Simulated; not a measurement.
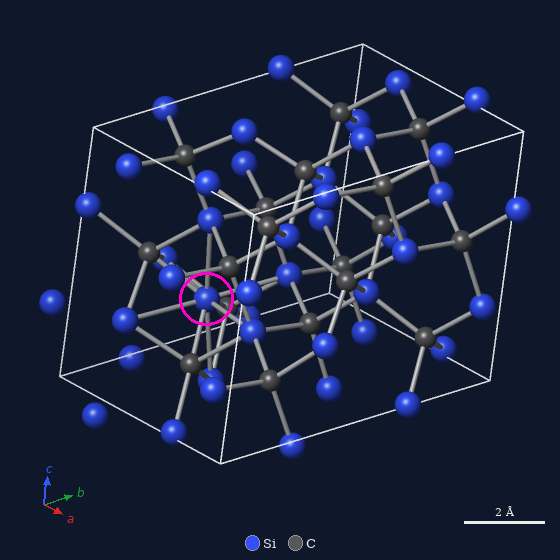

A ball-and-stick picture of a crystal structure, seen from a general direction. The frame is the supercell; atoms at its boundary are shown with their periodic copies. The host is SiC, in a cell of 36 sites, and the cell carries a charge of +2. A ring marks the defect's site.

### Which defect is modelled here, and what are its neighbours?

An interstitial silicon atom. It is bonded to six Si and three C (about 2.3 Å to Si, 1.9 Å to C).

The atoms were relaxed in the host's cell with DFT PBE, scalar-relativistic, plane waves, PAW.

The PBE relaxation behind this took 40 s of wall time on 4 threads of Intel Xeon Platinum 8259CL (Skylake/Cascade Lake). Shared machine; development build.
